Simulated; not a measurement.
Single-point calculation, with input and output: BaAl4

System: BaAl4 (I4/mmm, 5 atoms in the cell).
Method: DFT, PBE, plane waves, PAW.

The structure derives from a Materials Project entry. The run did not end well. Figures and captions count atoms from 1; the log counts them from 0 in places.

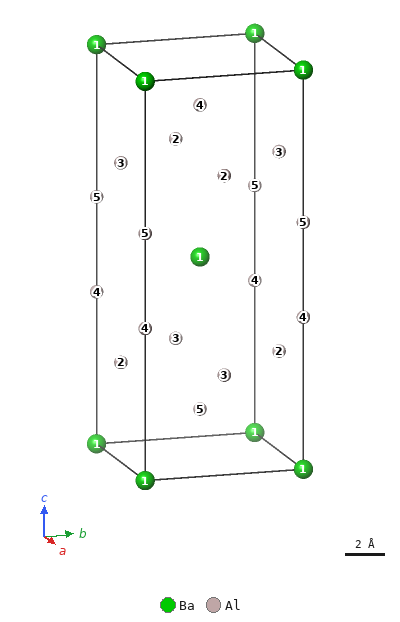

Fig. 1: The input geometry (ball-and-stick view of the cell 2 times as large as that of the calculation, set on its symmetry axes, seen slightly off an axis; atoms are numbered from 1 in the order of the input).

**Input**
```yaml
crystal:
  lattice:
    - [-4.31750993, 4.31750993, 10.70511274]
    - [4.31750993, -4.31750993, 10.70511274]
    - [4.31750993, 4.31750993, -10.70511274]
  atoms:
    - { symbol: Ba, position: [0.0, 0.0, 0.0] }
    - { symbol: Al, position: [0.25, 0.75, 0.5] }
    - { symbol: Al, position: [0.75, 0.25, 0.5] }
    - { symbol: Al, position: [0.3810104781, 0.3810104781, 0.0] }
    - { symbol: Al, position: [0.6189895219, 0.6189895219, 0.0] }
basis:
  ecutwfc: 420
kpoints:
  mp_grid: { grid: [12, 12, 12] }
hamiltonian:
  xc: pbe
scf:
  occupations: { method: gaussian, width: 0.1 }
  max_iter: 50
output:
  forces: true
  eigenvalues: true
  stress: true
```

Machine: 1 thread of Intel Xeon @ 2.50GHz (Skylake/Cascade Lake), 192 GiB of memory available, shared host.

Launch command:
```bash
dft run input.yaml --threads 1 --pin off --max-ram 2560MiB --backend cpu --events-out ev --progress --plain --runs-dir out
```

**The program's output**
```
basis.fft_grid_basis auto: the FFT boxes are laid along the combinations [[1, 0, 1], [0, 1, 1], [0, 0, 1]] of the cell's own vectors, 8.635, 8.635 and 12.324 Å long. The dense box has 60×60×90 points. Along the cell's own vectors, as sized, it would have 90×90×90, 2.25 times as many. Of the 16 symmetry operations that the crystal satisfies within crystal.symmetry.tolerance (time reversal apart; of a slab, those that keep its plane) the dense box along the cell's own vectors carries 16, and the one as laid loses 12 of those. basis.fft_grid_basis: typed keeps the cell's own vectors: state it where this run's energies or levels are differenced outside the engine with another run's, or held beside a run that keeps those vectors.
Engine: dft, x86_64-unknown-linux-gnu
Pseudopotentials: kind: paw
Pseudopotential: Ba, paw, valence charge 10, recommended cutoff 420 eV (normal), Ba.paw
Pseudopotential: Al, paw, valence charge 3, recommended cutoff 420 eV (normal), Al.paw
Functional definition: PBE
  parameter kappa = 0.804
  parameter beta = 0.06672455060314922
  exchange = pbe_x(kappa = kappa, mu = beta*pi^2/3)
  correlation = pbe_c(beta = beta)
Crystal: 5 atoms, lattice volume = 798.211 Å³
Basis set: ecut = 420 eV, 15599 PW (Γ), FFT grids on a1+a3, a2+a3, a3, exchange–correlation on 120×120×180 points (8 copies of the dense FFT grid, shifted against one another)
Bands: 16, of which v1, the nominal top of the filled ones, is band 11 counted from 1 (10 counted from 0)
Symmetry: 16 space group operations
Space group: I4/mmm (ITA 139), of the structure as read, at distance tolerance 9.3e-5 Å
k-points: 163 of 1728
Non-local potential: Ba, projectors of the file, l = 0: 3, l = 1: 2, l = 2: 2, l = 3: 2
Non-local potential: Al, projectors of the file, l = 0: 2, l = 1: 2, l = 2: 1
PAW form: soft (Blöchl's): semilocal exchange-correlation on the pseudo side does not see the compensation charge
PAW one-centre angular grid: Ba, 194 points (default); XC on 64 Gauss nodes
PAW one-centre angular grid: Al, 110 points (default); XC on 64 Gauss nodes
Initial density: superposition of atomic densities (neutral atoms: chi_scale 0, normalization atom), corrected by the library's trained network
Initial wavefunctions: pseudopotential atomic-orbital guess
Functional: x = pbe(κ = 0.804, μ = 0.2195149727645171), c = pbe(β = 0.06672455060314922)
SCF iter   1: F=—  HF=-8085.790383 eV  |F-HF|=—  |Δ(HF+E_count)|=         —  Δρ=2.64e-3  dr2=5.75e-1  ethr=1.77e-3  ⟨swp⟩=9.6  Hψ=18725  notcnv=0
preconditioner: auto → LDOS  [metal: Δε(μ)=0.000 eV  Ē_g=2.977 eV  σ=0.100 eV  W_gap=0.00  n_scr=36 (ndim 8)  ℏωp=4.9 eV  f_vac=0.013  D(μ)=21.14/eV (n_scr^D=130)  β→1.0]
SCF iter   2: F=—  HF=-8085.732840 eV  |F-HF|=—  |Δ(HF+E_count)|=   5.75e-2  Δρ=1.13e-3  dr2=1.07e-1  ethr=1.77e-3  ⟨swp⟩=4.1  Hψ=4871  notcnv=0  defer=69
preconditioner: auto → Kerker (q_TF=auto, 1.499 Å⁻¹)  [metal: Δε(μ)=0.000 eV  Ē_g=2.983 eV  σ=0.100 eV  W_gap=0.00  n_scr=36 (ndim 8)  ℏωp=4.9 eV  f_vac=0.001  D(μ)=21.91/eV (n_scr^D=154)  β→0.5]
SCF iter   3: F=—  HF=-8085.745319 eV  |F-HF|=—  |Δ(HF+E_count)|=   1.25e-2  Δρ=4.40e-4  dr2=4.90e-3  ethr=4.86e-4  ⟨swp⟩=5.9  Hψ=5980  notcnv=0  defer=34
SCF iter   4: F=—  HF=-8085.751051 eV  |F-HF|=—  |Δ(HF+E_count)|=   5.73e-3  Δρ=2.07e-4  dr2=1.83e-3  ethr=2.23e-5  ⟨swp⟩=4.3  Hψ=6661  notcnv=0
SCF iter   5: F=—  HF=-8085.751902 eV  |F-HF|=—  |Δ(HF+E_count)|=   8.51e-4  Δρ=1.09e-4  dr2=6.59e-4  ethr=8.33e-6  ⟨swp⟩=2.3  Hψ=3748  notcnv=0  defer=2
SCF iter   6: F=—  HF=-8085.752193 eV  |F-HF|=—  |Δ(HF+E_count)|=   2.90e-4  Δρ=4.03e-5  dr2=9.92e-5  ethr=3.00e-6  ⟨swp⟩=2.1  Hψ=3345  notcnv=0
```

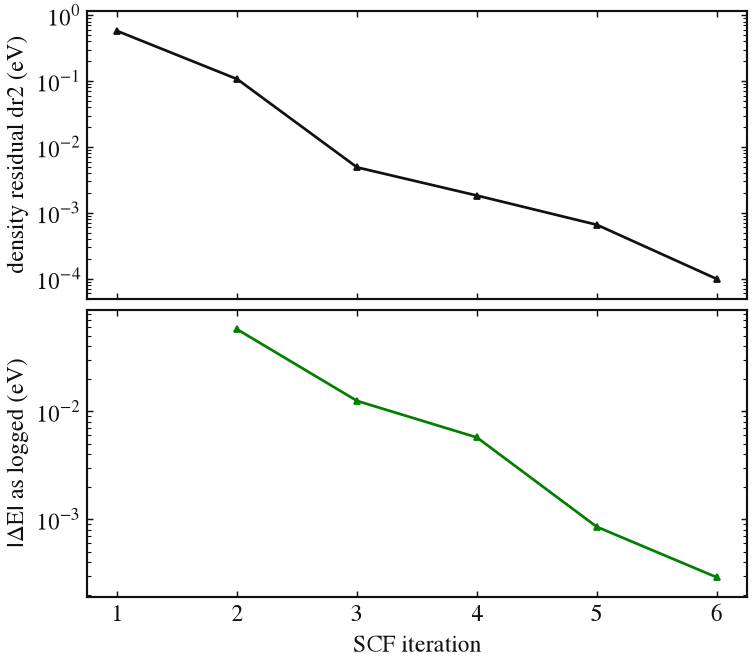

Fig. 2: Convergence of the self-consistent field: density residual dr2 and size of the energy change against the SCF iteration. The run ended after 6 iterations.

**Outcome**

| quantity | value |
| --- | --- |
| outcome | stopped at the time limit |
| space group (tolerance 0.01 Å) | I4/mmm (139) |
| wall time | 2 min |
| peak memory | 1.9 GiB |

**Diagnosis**

A setting was made wrong on purpose: a lattice typed in bohr (`crystal.lattice`). Numbers in bohr are read as ångström, so the cell is 1.89 times too large and the atoms hardly bond. The run was cut off by its time limit, so the output is incomplete.
